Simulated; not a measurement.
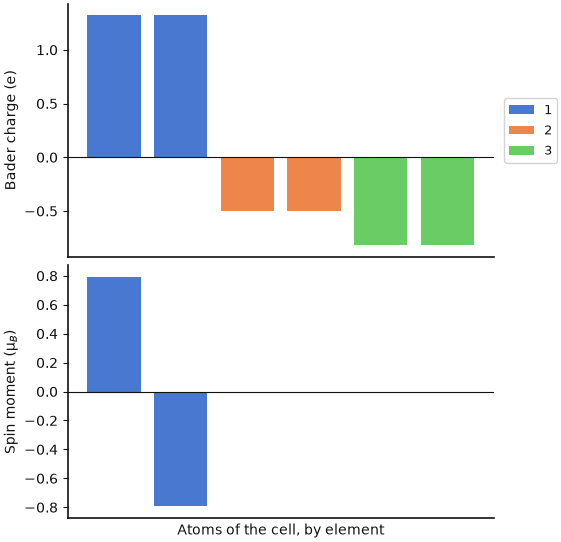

Bader charges of the atoms (positive: electrons lost), with their spin moments below.

Structure: CeCuSn, space group P6_3/mmc (No. 194), 6 atoms in the cell, a database entry, rescaled.

Level of theory: DFT with PBE, PAW plane waves, spin-polarised, 6×6×3 k mesh, 420 eV cutoff, Gaussian smearing of 0.19 eV.

Q: Which number is which element?

A: 1 is Ce; 2 is Cu; 3 is Sn. The Bader charges are Ce +1.32 e, Cu −0.50 e and Sn −0.82 e.

The run may have settled in a state above the lowest, so this need not be the ground state.

Run time: the run behind this (6 atoms in its input) took 4.4 min of wall time on one thread (processor not recorded). The program was a development build.
